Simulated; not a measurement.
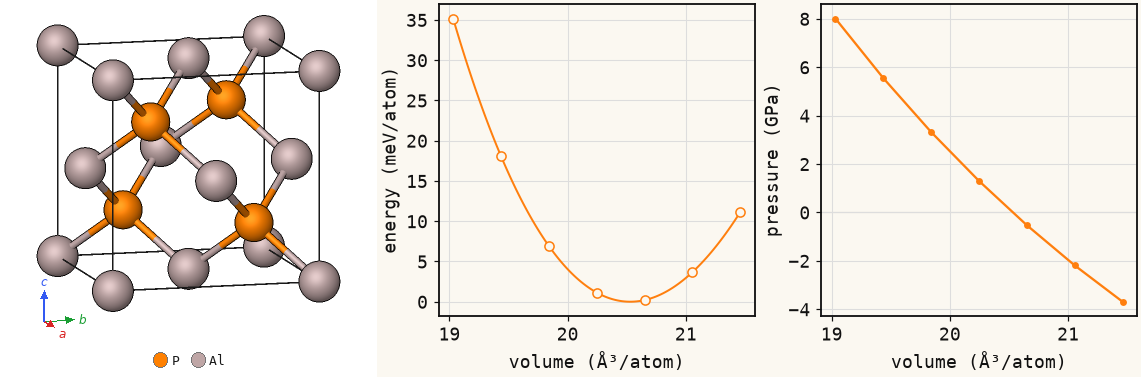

Calculation: plane-wave DFT, no spin polarisation; energies at scaled volumes of the given cell, shape and fractions fixed, counted from the fit's minimum, third-order Birch-Murnaghan fit. Level: HSE06.

- k mesh: 6×6×6
- occupations: Fermi–Dirac
- smearing width: 0.05 eV
- potentials: built-in PAW
- wave cutoff: 420 eV
- density cutoff: 1680 eV

Cell as given: a = 3.854 Å, b = 3.854 Å, c = 3.854 Å, α = 60.00°, β = 60.00°, γ = 60.00°; 2 atoms.

**Figure.** Energy and pressure against volume for AlP, space group F-43m (No. 216). The conventional cell is drawn beside the plot.

A third-order Birch–Murnaghan fit gives V0 = 20.53 Å³/atom, B0 = 90.9 GPa and B′ = 4.0. The energy is 35.17 meV/atom at volume 19.03 Å³/atom and 11.13 meV/atom at 21.46 Å³/atom; the lowest computed point is at volume 20.65 Å³/atom (0.21 meV/atom). The pressure falls from 8.01 GPa at volume 19.03 Å³/atom to −3.69 GPa at 21.46 Å³/atom, and changes sign near 20.53 Å³/atom.

Run time: the HSE06 equation of state behind this (2 atoms in its input) took 76 s of wall time on 2 threads of AMD EPYC 7R13 (Zen 3). The host was shared, and the program was a development build.
